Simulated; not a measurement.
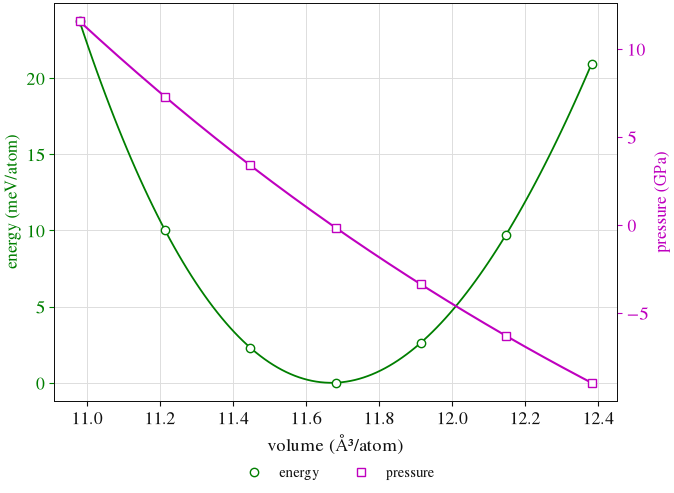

The picture above shows the energy and pressure against volume for BP, space group F-43m (No. 216).

Cell as given: a = 3.209 Å, b = 3.209 Å, c = 3.209 Å, α = 60.00°, β = 60.00°, γ = 60.00°; 2 atoms.

How it was computed, with an electronic-structure code: plane-wave DFT, no spin polarisation; energies at scaled volumes of the given cell, shape and fractions fixed, counted from the fit's minimum, third-order Birch-Murnaghan fit. Level: r2SCAN.

- k mesh: 10×10×10
- occupations: Fermi–Dirac
- smearing width: 0.05 eV
- potentials: built-in PAW
- wave cutoff: 500 eV
- density cutoff: 2000 eV

Give the values behind the plot as a table.

```csv
volume (Å³/atom),energy (meV/atom),pressure (GPa)
10.98,23.72,11.56
11.21,10.03,7.28
11.45,2.31,3.38
11.68,0.00,-0.16
11.92,2.63,-3.38
12.15,9.73,-6.31
12.38,20.91,-8.97
```

Cost: a run of the r2SCAN equation of state behind this (2 atoms in its input) took 12 s on one thread of Intel Xeon at 2.3 GHz. The host was shared, and the program was a development build.
